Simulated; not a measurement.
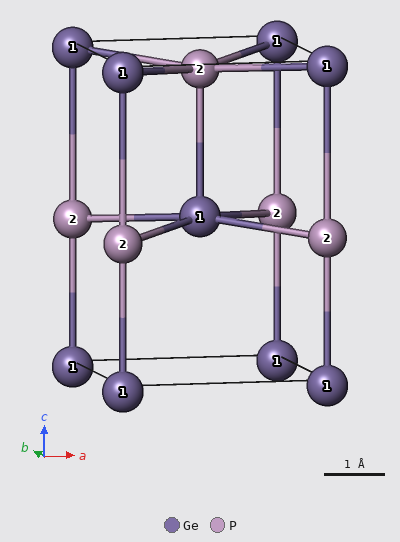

**Figure 1.** The structure as given in the input (ball-and-stick view of the cell 2 times as large as that of the calculation, set on its symmetry axes, seen slightly off an axis; atoms are numbered from 1 in the order of the input). Near neighbours in the crystal (not all of them lie inside the picture): Ge has 6 P at 2.51 to 2.92 Å; P has 6 Ge at 2.51 to 2.92 Å.

# Run report: GeP, single-point calculation

- system: GeP (2 atoms in the cell)
- method: DFT, PBE, plane waves, PAW, no spin polarisation

The structure derives from an entry of the Crystallography Open Database. Figures and captions count atoms from 1; the log counts them from 0 in places.

The input:
```yaml
crystal:
  lattice:
    - [-1.77694388, 1.77694388, 2.714570495]
    - [1.77694388, -1.77694388, 2.714570495]
    - [1.77694388, 1.77694388, -2.714570495]
  atoms:
    - { symbol: Ge, position: [-0.0179179359, -0.0179179359, 0.0] }
    - { symbol: P, position: [0.4449179359, 0.4449179359, 0.0] }
basis:
  ecutwfc: 420
kpoints:
  mp_grid: { grid: [16, 16, 16] }
hamiltonian:
  xc: pbe
scf:
  occupations: { method: gaussian, width: 0.1 }
  eigensolver: { kind: davidson }
  convergence: { dr2_threshold: 1.0e-05 }
output:
  forces: true
  eigenvalues: true
  stress: true
```

Launch command:
```bash
dft run input.yaml --threads 1 --pin off --max-ram 1331MiB --backend cpu --events-out ev --progress --plain --runs-dir out
```

What the program printed:
```
Warning: scf.convergence.dr2_threshold = 1e-5 eV is looser than this run's default, which is 1e-7 eV or tighter. The error in the forces grows as the threshold's square root, so leave the key out unless less accurate forces are enough
Warning: output.stress: scf.convergence.dr2_threshold = 1e-5 eV is looser than the 2e-10 eV advised for a printed stress (1e-10 eV for each atom of the cell: 2). What an SCF threshold leaves in a stress goes as its square root, and in the free energy as the threshold itself, and one threshold admits the most on a small cell: of the crystals measured, under no hybrid functional and no lock of the moments, on runs that ended without the residual-converged pass, on stresses that held no estimate of that error, the worst erred by over 100 MPa in a component at 1e-7 eV an atom and by under 5 at 1e-10. Set scf.convergence.dr2_threshold to 2e-10 eV or tighter. The threshold is an SCF's pass mark: one that does not reach it within its budget of iterations ends unconverged, or closes short of it on a stop that the run arms, and scf.convergence.dr2_threshold's page says what that costs each kind of run
Engine: dft, x86_64-unknown-linux-gnu
Pseudopotentials: kind: paw
Pseudopotential: Ge, paw, valence charge 14, recommended cutoff 420 eV (normal), Ge.paw
Pseudopotential: P, paw, valence charge 5, recommended cutoff 420 eV (normal), P.paw
Functional definition: PBE
  parameter kappa = 0.804
  parameter beta = 0.06672455060314922
  exchange = pbe_x(kappa = kappa, mu = beta*pi^2/3)
  correlation = pbe_c(beta = beta)
Crystal: 2 atoms, lattice volume = 34.285 Å³
Basis set: ecut = 420 eV, 641 PW (Γ), exchange–correlation on 50×50×50 points (8 copies of the dense FFT grid, shifted against one another)
Bands: 14, of which v1, the nominal top of the filled ones, is band 10 counted from 1 (9 counted from 0)
Symmetry: 8 space group operations
Space group: I4mm (ITA 107), of the structure as read, at distance tolerance 3.2e-5 Å
k-points: 349 of 4096 (time reversal used)
Non-local potential: Ge, projectors of the file, l = 0: 2, l = 1: 2, l = 2: 3, l = 3: 1
Non-local potential: P, projectors of the file, l = 0: 2, l = 1: 2, l = 2: 2
PAW form: soft (Blöchl's): semilocal exchange-correlation on the pseudo side does not see the compensation charge
PAW one-centre angular grid: Ge, 590 points (default); XC on 64 Gauss nodes
PAW one-centre angular grid: P, 110 points (default); XC on 64 Gauss nodes
Initial density: superposition of atomic densities (neutral atoms: chi_scale 0, normalization atom), corrected by the library's trained network
Initial wavefunctions: pseudopotential atomic-orbital guess
Functional: x = pbe(κ = 0.804, μ = 0.2195149727645171), c = pbe(β = 0.06672455060314922)
SCF iter   1: F=—  HF=-5050.482773 eV  |F-HF|=—  |Δ(HF+E_count)|=         —  Δρ=1.02e-3  dr2=3.13e-4  ethr=1.77e-3  ⟨swp⟩=8.8  Hψ=21810  notcnv=0
preconditioner: auto → Kerker (q_TF=auto, 2.473 Å⁻¹)  [metal: Δε(μ)=0.016 eV  Ē_g=20.897 eV  σ=0.100 eV  W_gap=0.09  n_scr=10 (ndim 8)  ℏωp=27.6 eV  f_vac=0.000  D(μ)=0.71/eV (n_scr^D=0)]
SCF iter   2: F=—  HF=-5050.483008 eV  |F-HF|=—  |Δ(HF+E_count)|=   2.35e-4  Δρ=5.97e-4  dr2=1.12e-4  ethr=1.65e-6  ⟨swp⟩=3.4  Hψ=12171  notcnv=0  defer=9
SCF iter   3: F=—  HF=-5050.483093 eV  |F-HF|=—  |Δ(HF+E_count)|=   8.45e-5  Δρ=2.13e-4  dr2=1.61e-5  ethr=5.91e-7  ⟨swp⟩=3.0  Hψ=9433  notcnv=0  defer=3
iter 4 solved again at ethr=8.28e-9 eV; its pass at ethr=8.45e-8 eV (dr2=1.57e-6 eV) is discarded
iter 4 did not close the SCF: its close was put off for the readings that it lacked (scf_convergence_deferred on its scf_iter line)
SCF iter   4: F=-5050.483094 eV  HF=-5050.483093 eV  |F-HF|=8.63e-7  |Δ(HF+E_count)|=   6.66e-7  Δρ=6.98e-5  dr2=1.59e-6  ethr=8.28e-9  ⟨swp⟩=2.0  Hψ=19733  notcnv=0
iter 5 did not close the SCF: its close was put off for the readings that it lacked (scf_convergence_deferred on its scf_iter line)
SCF iter   5: F=-5050.483094 eV  HF=-5050.483094 eV  |F-HF|=3.89e-8  |Δ(HF+E_count)|=   1.01e-6  Δρ=1.56e-5  dr2=8.02e-8  ethr=8.28e-9  ⟨swp⟩=3.0  Hψ=9013  notcnv=0
SCF iter   6: F=-5050.483094 eV  HF=-5050.483094 eV  |F-HF|=1.34e-9  |Δ(HF+E_count)|=   5.47e-8  Δρ=4.83e-6  dr2=4.60e-9  ethr=4.22e-10  ⟨swp⟩=3.0  Hψ=10073  notcnv=0
the search or the solves at the SCF's close seem to have found levels that the self-consistency loop had missed (the run counts 1). By its estimate they hold under 1e-12 electrons; where the run keeps them, the occupations were computed again with them
SCF 1 converged in 6 iterations: F = -5050.483094 eV  dr2 = 4.60e-9
  Residual-converged pass: ⟨swp⟩=2.0  Hψ=6857  notcnv=0  max |occ|·‖R‖ = 6.3e-5 eV (tolerance 6.7e-5 eV)  dr2=4.67e-9  dr2_onsite=4.51e-10  max |Δocc| = 6.0e-10
  greatest PAW one-centre occupation: 0.998 electrons in one spin orbital (limit 2), on the Ge atom at site 0 (counted from 0), in its partial waves of l = 2
```

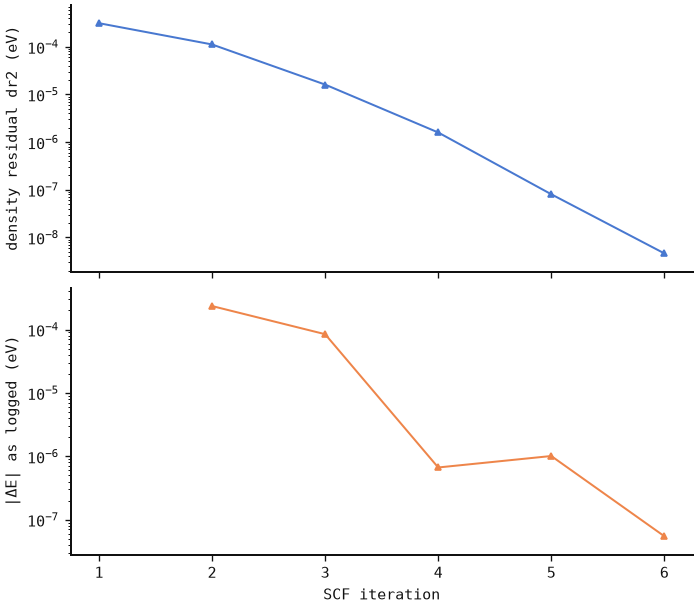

**Figure 2.** Convergence of the self-consistent field: density residual dr2 and size of the energy change against the SCF iteration. The residual falls at every step.

```
SCF converged after 6 iterations
Free energy (F): -5050.483094 eV
Harris-Foulkes:  -5050.483094 eV  (|F-HF|=1.34e-9)
Internal energy: -5050.479531 eV  (E = F + TS)
E sigma→0 (E₀):  -5050.481313 eV
Entropy (-TS):   -0.003563 eV (-1.782 meV/atom)
Fermi energy:    10.321537 eV
--- Per-component energies (eV) ---
  E_band       = -102.235633
  E_kinetic    = 181.798378
  E_local      = -2377.008119  (includes V_loc(G=0)·N_el)
  E_nonlocal   = 451.132462
  E_hartree    = 1042.806339
  E_xc         = -137.524649
  E_vxc        = -126.045841  (∫ρ·V_xc dr)
  E_paw        = -2587.811042  (= ΣΔE_a)
  E_vpaw       = -317.724546  (= ΣTr[D̂ρ^β])
  E_aug_tail   = 0.000305  (compensation charges beyond the density's cutoff)
  E_ewald      = -1623.873204
  E_smearing   = -0.003563  (= −TS)
  E_closure    = -0.000000  (closes the sum)
  Σ components = -5050.483094   (vs F -5050.483094, Δ=0.00e0)
--- Forces (eV/Å), atoms counted from 1 ---
  atom   1  Ge    -0.00000000     0.00000000     0.50978113
  atom   2  P      0.00000000    -0.00000000    -0.50974504
  max |Σ_I F_I| component: 3.61e-5 eV/Å
--- Stress (GPa, compression-positive) ---
        4.665732       0.000000      -0.000000
        0.000000       4.665732       0.000000
       -0.000000       0.000000       0.174054
  P = ⅓ Tr σ = 3.1685 GPa (31.685 kbar)
--- Band table (eV; the first three rows and the last of 349) ---
  k-point 0: bands = ["-14.3115", "-14.3021", "-14.2951", "-14.2943", "-14.2943", "-4.0742", "9.0796", "9.0796", "9.4086", "9.9860", "15.0240", "15.9292", "16.0797", "16.0797"]
  k-point 1: bands = ["-14.3111", "-14.3027", "-14.2947", "-14.2940", "-14.2938", "-3.9884", "7.9693", "8.8803", "9.7813", "10.6777", "14.9501", "15.7881", "15.8487", "16.2830"]
  k-point 2: bands = ["-14.3104", "-14.3044", "-14.2957", "-14.2922", "-14.2911", "-3.7316", "6.8702", "8.3858", "9.2967", "12.1172", "13.9668", "15.1658", "15.2023", "16.9812"]
  k-point 348: bands = ["-14.3303", "-14.3013", "-14.2962", "-14.2778", "-14.2778", "-0.9444", "3.0850", "5.8668", "6.8781", "6.8781", "12.9797", "19.6259", "19.6259", "20.5129"]
```

Summary:

- outcome: converged
- space group (tolerance 0.01 Å): I4mm (107)
- electrons treated: 19
- free energy: −5050.4831 eV
- Fermi energy: 10.322 eV
- gap on the k-point mesh: none (metallic)
- pressure: 3.17 GPa
- largest force (length of the vector): 0.510 eV/Å
- hardware: 1 thread of an x86-64 CPU, shared host
- wall time: 40 s
- peak memory: 0.4 GiB

Notes:

Settings chosen away from the usual ones: scf.eigensolver.kind set to davidson; scf.convergence.dr2_threshold set to 1e-05. These settings are looser than, or depart from, a standard set-up, so the numbers are not reference values for this system. Warnings of the run: the SCF threshold is loose for the printed forces; the SCF threshold is looser than advised for the printed stress.
